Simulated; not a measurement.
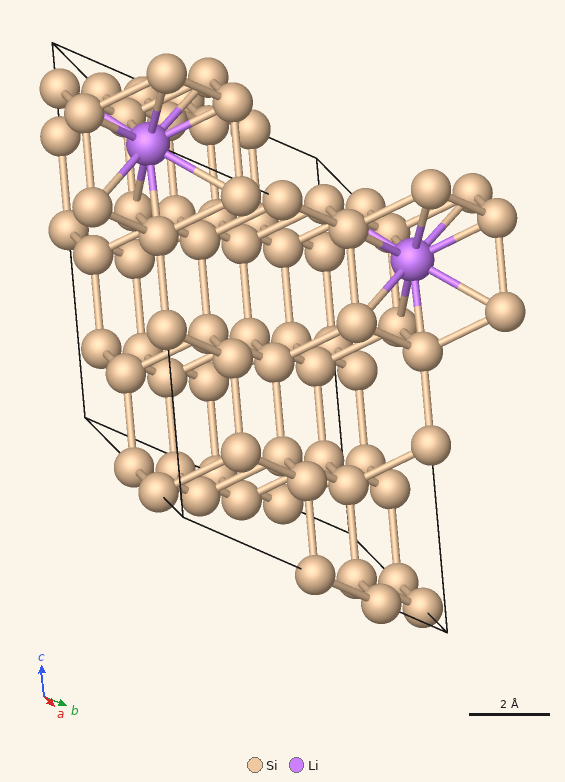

*The input geometry (ball-and-stick view of the cell of the calculation, seen slightly off an axis; bonded neighbours outside the cell are drawn too).*

Near neighbours in the crystal (not all of them lie inside the picture): Si has 4 Si at 2.37 Å; Si has 1 Li at 2.30 to 2.83 Å and 4 Si at 2.37 Å; Li has 10 Si at 2.30 to 2.83 Å.

# Run report: LiSi32 (charge +1), geometry relaxation (part 1 of 2)

LiSi32 (defect cell, 33 atoms in the cell, total charge +1), computed with DFT PBE, scalar-relativistic, plane waves, PAW, no spin polarisation.

The structure derives from an entry of the Crystallography Open Database.

### What the program printed
```
Engine: dft, x86_64-unknown-linux-gnu
Pseudopotentials: kind: paw
Pseudopotential: Si, paw, valence charge 4, recommended cutoff 420 eV (normal), Si.paw
Pseudopotential: Li, paw, valence charge 3, recommended cutoff 420 eV (normal), Li.paw
Functional definition: PBE
  parameter kappa = 0.804
  parameter beta = 0.06672455060314922
  exchange = pbe_x(kappa = kappa, mu = beta*pi^2/3)
  correlation = pbe_c(beta = beta)
Crystal: 33 atoms, lattice volume = 654.553 Å³
Basis set: ecut = 420 eV, 12839 PW (Γ), exchange–correlation on 128×128×128 points (8 copies of the dense FFT grid, shifted against one another)
Bands: 98, of which v1, the nominal top of the filled ones, is band 65 counted from 1 (64 counted from 0)
Symmetry: 1 space group operations
Space group: P1 (ITA 1), of the structure as read, at distance tolerance 8.7e-5 Å
k-points: 4 of 8 (time reversal used)
Non-local potential: Si, projectors of the file, l = 0: 2, l = 1: 2, l = 2: 2
Non-local potential: Li, projectors of the file, l = 0: 3, l = 1: 2, l = 2: 1
PAW form: soft (Blöchl's): semilocal exchange-correlation on the pseudo side does not see the compensation charge
PAW one-centre angular grid: Si, 110 points (default); XC on 64 Gauss nodes
PAW one-centre angular grid: Li, 110 points (default); XC on 64 Gauss nodes
Initial density: superposition of atomic densities (neutral atoms scaled as one to the charged cell's electrons: chi_scale 0, normalization atom), corrected by the library's trained network
Initial wavefunctions: pseudopotential atomic-orbital guess
Functional: x = pbe(κ = 0.804, μ = 0.2195149727645171), c = pbe(β = 0.06672455060314922)
SCF iter   1: F=—  HF=-20556.915315 eV  |F-HF|=—  |Δ(HF+E_count)|=         —  Δρ=1.80e-3  dr2=6.76e-2  ethr=1.77e-3  ⟨swp⟩=6.2  Hψ=1815  notcnv=0  defer=63
preconditioner: auto → Resta (q_TF=auto, 2.084 Å⁻¹)  ε∞=5.4  [insulator: Δε(μ)=1.347 eV  Ē_g=7.856 eV  σ=0.020 eV  W_gap=1.00  n_scr=86 (ndim 8)  ℏωp=16.4 eV  f_vac=0.000  D(μ)=0.00/eV (n_scr^D=0)  ε∞_Penn≈5.4]
SCF iter   2: F=—  HF=-20556.906042 eV  |F-HF|=—  |Δ(HF+E_count)|=   9.27e-3  Δρ=9.00e-4  dr2=1.04e-2  ethr=5.20e-5  ⟨swp⟩=3.0  Hψ=510  notcnv=0  defer=91
SCF iter   3: F=—  HF=-20556.904701 eV  |F-HF|=—  |Δ(HF+E_count)|=   1.34e-3  Δρ=2.58e-4  dr2=5.68e-4  ethr=8.01e-6  ⟨swp⟩=2.0  Hψ=481  notcnv=0  defer=92
SCF iter   4: F=—  HF=-20556.904340 eV  |F-HF|=—  |Δ(HF+E_count)|=   3.61e-4  Δρ=4.12e-5  dr2=3.20e-5  ethr=4.37e-7  ⟨swp⟩=2.0  Hψ=552  notcnv=0  defer=92
iter 5 did not close the SCF: its close was put off for the readings that it lacked (scf_convergence_deferred on its scf_iter line)
SCF iter   5: F=-20556.904352 eV  HF=-20556.904350 eV  |F-HF|=2.37e-6  |Δ(HF+E_count)|=   9.98e-6  Δρ=1.44e-5  dr2=1.35e-6  ethr=2.46e-8  ⟨swp⟩=2.0  Hψ=483  notcnv=0  defer=92
SCF iter   6: F=-20556.904353 eV  HF=-20556.904353 eV  |F-HF|=2.63e-8  |Δ(HF+E_count)|=   2.75e-6  Δρ=1.95e-6  dr2=4.74e-8  ethr=1.04e-9  ⟨swp⟩=16.8  Hψ=3394  notcnv=0
SCF 1 converged in 6 iterations: F = -20556.904353 eV  dr2 = 4.74e-8
  greatest PAW one-centre occupation: 1.000 electrons in one spin orbital (limit 2), on the Li atom at site 32 (counted from 0), in its partial waves of l = 0
relax step   1: F+E_penalty+E_count = -20556.90435282 eV  Δ(F+E_penalty+E_count) = +0.000e0 eV  max|allowed force component| = 7.455e-1 eV/Å  Δτ_max = 0.0000 Å  (6 SCF iters, dr2 threshold 1.00e-5 eV, accepted)
Initial density: handed on by an earlier stage of this run
Initial wavefunctions: those handed on with the density
iter 1 solved again at ethr=6.82e-5 eV; its pass at ethr=3.10e-3 eV (dr2=8.87e-2 eV) is discarded
SCF iter   1: F=—  HF=-20557.101564 eV  |F-HF|=—  |Δ(HF+E_count)|=         —  Δρ=2.87e-3  dr2=8.83e-2  ethr=6.82e-5  ⟨swp⟩=2.0  Hψ=1218  notcnv=0  defer=95
preconditioner: auto → Resta (q_TF=auto, 2.084 Å⁻¹)  ε∞=5.4  [insulator: Δε(μ)=1.365 eV  Ē_g=7.861 eV  σ=0.020 eV  W_gap=1.00  n_scr=86 (ndim 8)  ℏωp=16.4 eV  f_vac=0.000  D(μ)=0.00/eV (n_scr^D=0)  ε∞_Penn≈5.4]
SCF iter   2: F=—  HF=-20557.086183 eV  |F-HF|=—  |Δ(HF+E_count)|=   1.54e-2  Δρ=1.45e-3  dr2=1.40e-2  ethr=6.79e-5  ⟨swp⟩=2.8  Hψ=452  notcnv=0  defer=95
SCF iter   3: F=—  HF=-20557.083749 eV  |F-HF|=—  |Δ(HF+E_count)|=   2.43e-3  Δρ=3.07e-4  dr2=4.56e-4  ethr=1.08e-5  ⟨swp⟩=2.8  Hψ=626  notcnv=0  defer=95
SCF iter   4: F=-20557.083767 eV  HF=-20557.083765 eV  |F-HF|=2.35e-6  |Δ(HF+E_count)|=   1.54e-5  Δρ=3.60e-5  dr2=1.04e-5  ethr=2.67e-8  ⟨swp⟩=18.5  Hψ=3955  notcnv=0
SCF 2 converged in 4 iterations: F = -20557.083767 eV  dr2 = 1.04e-5
relax step   2: F+E_penalty+E_count = -20557.08376714 eV  Δ(F+E_penalty+E_count) = -1.794e-1 eV  max|allowed force component| = 2.161e-1 eV/Å  Δτ_max = 0.0780 Å  (4 SCF iters, dr2 threshold 3.47e-5 eV, accepted)
SCF iter   1: F=—  HF=-20557.100404 eV  |F-HF|=—  |Δ(HF+E_count)|=         —  Δρ=8.76e-4  dr2=1.10e-2  ethr=5.86e-5  ⟨swp⟩=3.0  Hψ=814  notcnv=0  defer=95
preconditioner: auto → Resta (q_TF=auto, 2.084 Å⁻¹)  ε∞=5.4  [insulator: Δε(μ)=1.365 eV  Ē_g=7.849 eV  σ=0.020 eV  W_gap=1.00  n_scr=86 (ndim 8)  ℏωp=16.4 eV  f_vac=0.000  D(μ)=0.00/eV (n_scr^D=0)  ε∞_Penn≈5.4]
SCF iter   2: F=—  HF=-20557.098355 eV  |F-HF|=—  |Δ(HF+E_count)|=   2.05e-3  Δρ=4.16e-4  dr2=1.68e-3  ethr=8.49e-6  ⟨swp⟩=1.0  Hψ=452  notcnv=0  defer=95
SCF iter   3: F=—  HF=-20557.097748 eV  |F-HF|=—  |Δ(HF+E_count)|=   6.07e-4  Δρ=9.57e-5  dr2=6.35e-5  ethr=1.29e-6  ⟨swp⟩=2.2  Hψ=484  notcnv=0  defer=95
SCF iter   4: F=-20557.097748 eV  HF=-20557.097747 eV  |F-HF|=4.87e-7  |Δ(HF+E_count)|=   1.41e-6  Δρ=1.49e-5  dr2=1.93e-6  ethr=2.25e-9  ⟨swp⟩=16.8  Hψ=3621  notcnv=0
SCF 3 converged in 4 iterations: F = -20557.097748 eV  dr2 = 1.93e-6
relax step   3: F+E_penalty+E_count = -20557.09774757 eV  Δ(F+E_penalty+E_count) = -1.398e-2 eV  max|allowed force component| = 5.269e-2 eV/Å  Δτ_max = 0.0432 Å  (4 SCF iters, dr2 threshold 2.92e-6 eV, accepted)
SCF iter   1: F=—  HF=-20557.099092 eV  |F-HF|=—  |Δ(HF+E_count)|=         —  Δρ=2.56e-4  dr2=7.88e-4  ethr=1.27e-5  ⟨swp⟩=2.5  Hψ=779  notcnv=0  defer=95
preconditioner: auto → Resta (q_TF=auto, 2.084 Å⁻¹)  ε∞=5.4  [insulator: Δε(μ)=1.364 eV  Ē_g=7.849 eV  σ=0.020 eV  W_gap=1.00  n_scr=86 (ndim 8)  ℏωp=16.4 eV  f_vac=0.000  D(μ)=0.00/eV (n_scr^D=0)  ε∞_Penn≈5.4]
SCF iter   2: F=—  HF=-20557.098939 eV  |F-HF|=—  |Δ(HF+E_count)|=   1.53e-4  Δρ=1.39e-4  dr2=2.01e-4  ethr=6.06e-7  ⟨swp⟩=1.0  Hψ=452  notcnv=0  defer=95
SCF iter   3: F=—  HF=-20557.098885 eV  |F-HF|=—  |Δ(HF+E_count)|=   5.38e-5  Δρ=1.93e-5  dr2=3.00e-6  ethr=1.54e-7  ⟨swp⟩=2.0  Hψ=554  notcnv=0  defer=95
SCF iter   4: F=—  HF=-20557.098626 eV  |F-HF|=—  |Δ(HF+E_count)|=   2.59e-4  Δρ=4.77e-6  dr2=2.01e-7  ethr=2.31e-9  ⟨swp⟩=2.0  Hψ=557  notcnv=0  defer=95
SCF iter   5: F=-20557.098626 eV  HF=-20557.098626 eV  |F-HF|=2.68e-9  |Δ(HF+E_count)|=   6.00e-8  Δρ=9.78e-7  dr2=9.21e-9  ethr=7.69e-11  ⟨swp⟩=14.2  Hψ=2876  notcnv=0
SCF 4 converged in 5 iterations: F = -20557.098626 eV  dr2 = 9.21e-9
relax step   4: F+E_penalty+E_count = -20557.09862596 eV  Δ(F+E_penalty+E_count) = -8.784e-4 eV  max|allowed force component| = 1.740e-3 eV/Å  Δτ_max = 0.0202 Å  (5 SCF iters, accepted)
```

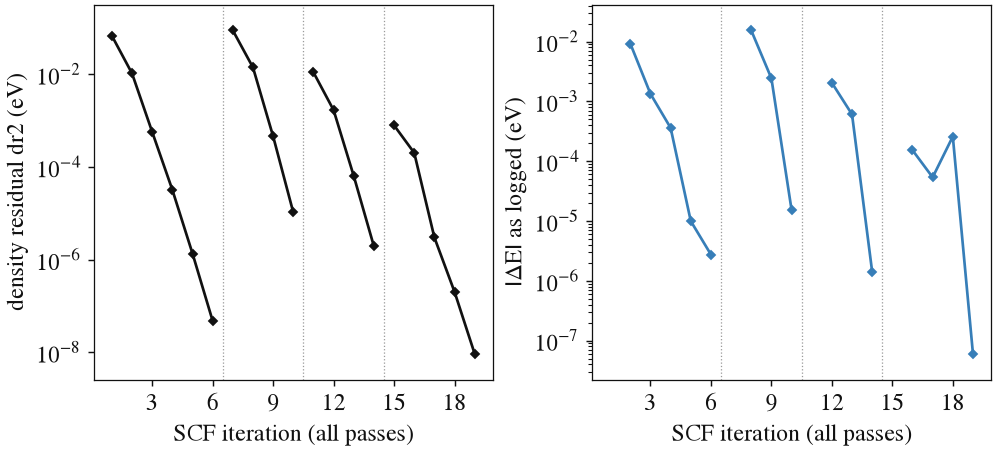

*Convergence of the self-consistent field: density residual dr2 and size of the energy change against the SCF iteration. The dotted lines part the SCF passes of the relaxation: geometry steps, rejected trials and re-solves on a re-selected basis.*

The passes take 6, 4, 4 and 5 iterations.

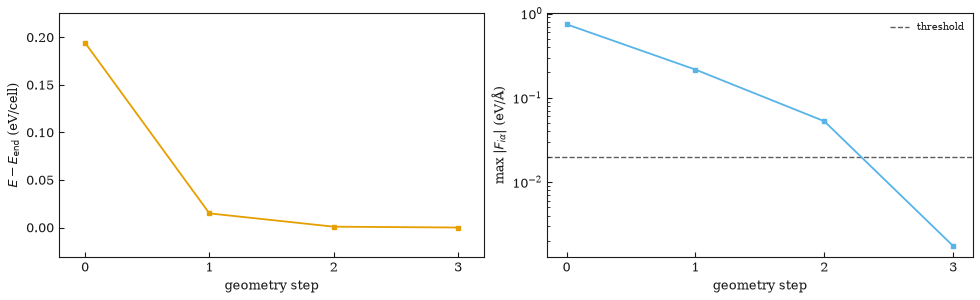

*Progress of the relaxation, step by step (the first geometry is step 0 here and step 1 in the log).*

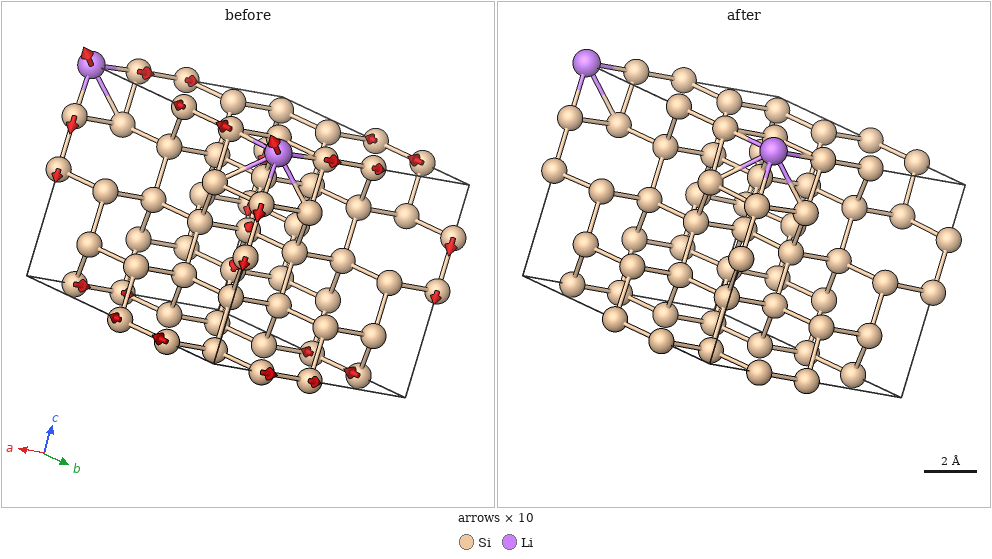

*Before (left) and after (right) the relaxation, at one scale (ball-and-stick view of the cell of the calculation, seen at an oblique angle). The red arrows give the displacements, magnified 10 times.*

The energy falls by 0.194 eV per cell of the calculation in 3 geometry steps. Largest force component: 0.75 eV/Å at the start, 0.0017 eV/Å at the end. Li33 moves most: 0.098 Å. By element the largest moves are Li 0.098 Å, Si 0.083 Å. The cell stays as it was. Among the contacts that change: Si14–Li33 2.298 → 2.448 Å, Si2–Li33 2.338 → 2.449 Å, Si20–Li33 2.645 → 2.747 Å, Si28–Li33 2.825 → 2.749 Å. Among the angles that change: Si28–Si11–Li33 72.8° → 69.0°, Si14–Si29–Li33 52.7° → 56.3°, Si11–Si30–Si14 109.5° → 112.6°. (Atoms are counted from 1 in the order of the input.)

```
SCF converged after 5 iterations
Free energy (F): -20557.098626 eV
Harris-Foulkes:  -20557.098626 eV  (|F-HF|=2.68e-9)
Internal energy: -20557.098626 eV  (E = F + TS)
E sigma→0 (E₀):  -20557.098626 eV
Fermi energy:    6.077129 eV
--- Per-component energies (eV) ---
  E_band       = 59.511980
  E_kinetic    = 1298.157518
  E_local      = -1017.349741  (includes V_loc(G=0)·N_el)
  E_nonlocal   = 792.041994
  E_hartree    = 286.880589
  E_xc         = -1766.004336
  E_vxc        = -1495.789298  (∫ρ·V_xc dr)
  E_paw        = -16429.231001  (= ΣΔE_a)
  E_vpaw       = -91.309732  (= ΣTr[D̂ρ^β])
  E_aug_tail   = 0.000213  (compensation charges beyond the density's cutoff)
  E_ewald      = -3721.593861
  E_smearing   = -0.000000  (= −TS)
  E_closure    = 0.000000  (closes the sum)
  E_deformation_potential = 12.552740  (in the stress; not in F)
  Σ components = -20557.098626   (vs F -20557.098626, Δ=0.00e0)
--- Forces (eV/Å), atoms counted from 1 ---
  atom   1  Si     0.00034352    -0.00002825     0.00013689
  atom   2  Si     0.00001608    -0.00031328     0.00047345
  atom   3  Si     0.00011499     0.00005246     0.00006351
  atom   4  Si     0.00000383    -0.00006781    -0.00016862
  atom   5  Si    -0.00018831     0.00005029     0.00009998
  atom   6  Si     0.00020522    -0.00009491    -0.00003715
  atom   7  Si    -0.00017787    -0.00001824     0.00030102
  atom   8  Si     0.00002555     0.00028259     0.00015540
  atom   9  Si     0.00008279    -0.00021479     0.00016897
  atom  10  Si    -0.00010048     0.00016262    -0.00005678
  atom  11  Si    -0.00030000    -0.00050838     0.00025909
  atom  12  Si     0.00062092     0.00042354    -0.00016623
  atom  13  Si    -0.00003293    -0.00030250     0.00001581
  atom  14  Si    -0.00028975     0.00000135     0.00027208
  atom  15  Si     0.00002539    -0.00023018     0.00026721
  atom  16  Si    -0.00024417    -0.00001709     0.00000323
  atom  17  Si     0.00003946    -0.00001677     0.00023834
  atom  18  Si    -0.00027903    -0.00005082     0.00009537
  atom  19  Si     0.00001147     0.00012093    -0.00025115
  atom  20  Si    -0.00000641    -0.00004206     0.00029152
  atom  21  Si     0.00005776    -0.00011488     0.00003323
  atom  22  Si    -0.00008601    -0.00005153     0.00001284
  atom  23  Si     0.00015253    -0.00000757    -0.00043075
  atom  24  Si     0.00000725    -0.00001320     0.00024111
  atom  25  Si    -0.00007437     0.00001850     0.00004837
  atom  26  Si    -0.00001251    -0.00012951     0.00003042
  atom  27  Si     0.00011814     0.00023440    -0.00016790
  atom  28  Si    -0.00000896    -0.00005414    -0.00009285
  atom  29  Si     0.00010522    -0.00005916     0.00010218
  atom  30  Si    -0.00000290    -0.00024454     0.00008717
  atom  31  Si    -0.00010230     0.00025365    -0.00040959
  atom  32  Si    -0.00000777     0.00014171     0.00010011
  atom  33  Li    -0.00001802     0.00084882    -0.00174048
  max |Σ_I F_I| component: 2.42e-5 eV/Å
--- Band table (eV) ---
  k-point 0: bands = ["-40.2476", "-4.9640", "-4.9130", "-4.9130", "-4.9129", "-3.1300", "-3.1300", "-3.1299", "-3.0746", "-3.0510", "-3.0509", "-3.0509", "-3.0384", "-3.0384", "-2.9905", "-2.9904", "-2.9904", "-0.2775", "-0.2774", "-0.2774", "-0.2602", "-0.2391", "-0.2391", "-0.2391", "-0.1881", "-0.1881", "-0.1775", "-0.1775", "-0.1775", "2.1914", "2.2059", "2.2059", "2.2059", "2.5613", "2.5614", "2.5614", "2.5681", "2.6594", "2.6594", "2.6595", "2.6596", "2.6596", "2.6597", "2.6830", "2.6830", "3.7939", "3.7939", "3.7940", "3.9446", "3.9446", "3.9556", "3.9557", "3.9557", "3.9830", "3.9831", "3.9831", "4.0162", "5.3107", "5.3107", "5.3107", "5.3617", "5.3617", "5.3950", "5.3951", "5.3951", "7.5138", "7.5139", "7.5140", "7.6159", "7.6159", "7.6341", "7.6341", "7.6342", "7.6771", "7.6978", "7.6978", "7.6978", "8.0383", "8.0384", "8.0385", "8.0881", "9.3931", "9.3933", "9.3934", "9.5930", "9.5930", "9.6292", "9.6292", "9.6293", "10.4141", "10.4142", "10.4142", "10.4990", "10.4990", "10.4990", "10.5548", "10.5548", "10.5970"]
  k-point 1: bands = ["-40.2476", "-5.4393", "-4.4259", "-4.4237", "-4.4236", "-4.3628", "-3.6168", "-3.5855", "-3.5855", "-3.5804", "-3.3597", "-2.6971", "-2.6769", "-2.6769", "-2.6140", "-1.5942", "-1.5892", "-1.5892", "-1.5408", "-0.4449", "-0.4449", "-0.4350", "-0.3776", "-0.2276", "-0.1838", "-0.1803", "-0.1803", "0.3846", "1.8009", "1.8133", "1.8133", "1.8568", "1.9424", "1.9685", "1.9685", "1.9945", "2.7042", "2.7273", "2.7273", "2.8014", "3.3136", "3.4192", "3.4192", "3.4787", "3.5328", "3.5391", "3.5391", "3.5947", "3.5947", "3.6006", "3.6616", "3.6759", "3.7000", "3.7000", "4.6669", "4.6669", "4.6707", "4.7396", "4.7590", "4.8444", "4.8445", "4.8693", "4.8975", "5.3079", "5.3079", "6.7592", "7.6350", "8.0104", "8.0536", "8.0537", "8.0985", "8.1275", "8.3358", "8.3358", "8.3820", "8.4117", "8.5016", "8.5356", "8.5357", "8.5511", "8.8897", "8.8898", "8.9788", "9.0011", "9.5556", "9.5556", "9.5560", "9.6607", "9.7608", "9.7608", "9.8539", "9.8539", "9.8616", "9.9224", "9.9670", "9.9689", "9.9689", "10.0143"]
```

The PBE relaxation behind this (33 atoms in its input) took 18 s of wall time on 4 threads of Intel Xeon 6975P-C (Granite Rapids), with a peak memory of 1.5 GiB. The command was `dft run input.yaml --threads 4 --pin off --max-ram 10240MiB --backend cpu --events-out ev --progress --plain --runs-dir out`. The host was shared with other jobs. The program was a development build.
